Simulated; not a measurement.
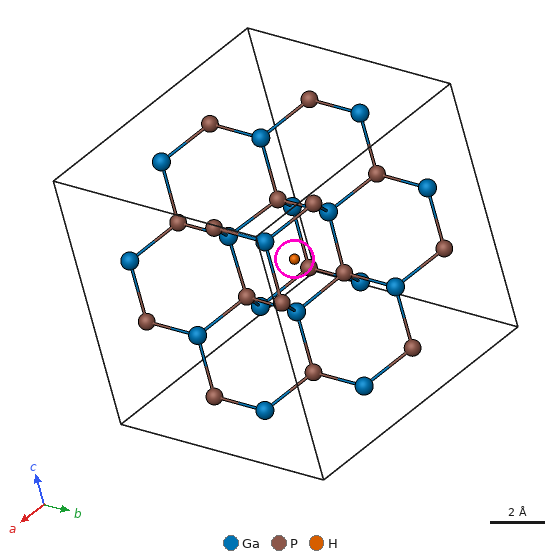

An orthographic ball-and-stick view of the structure, from a general direction. One supercell is outlined, and atoms on its boundary appear in each equivalent place. The host is GaP, in a cell of 32 sites, and the cell carries a charge of +1. A ring marks the defect's site.

**Name the defect and give its surroundings.**

An interstitial hydrogen atom. It has no bonds drawn to it.

The atoms were relaxed in the host's cell with DFT PBE, scalar-relativistic, plane waves, PAW.

Timing: the PBE relaxation behind this (33 atoms in its input) took 9 s on 4 threads of Arm Neoverse V2, with a peak memory of 0.75 GiB. The machine was shared, so the time is rough. The program was a development build.
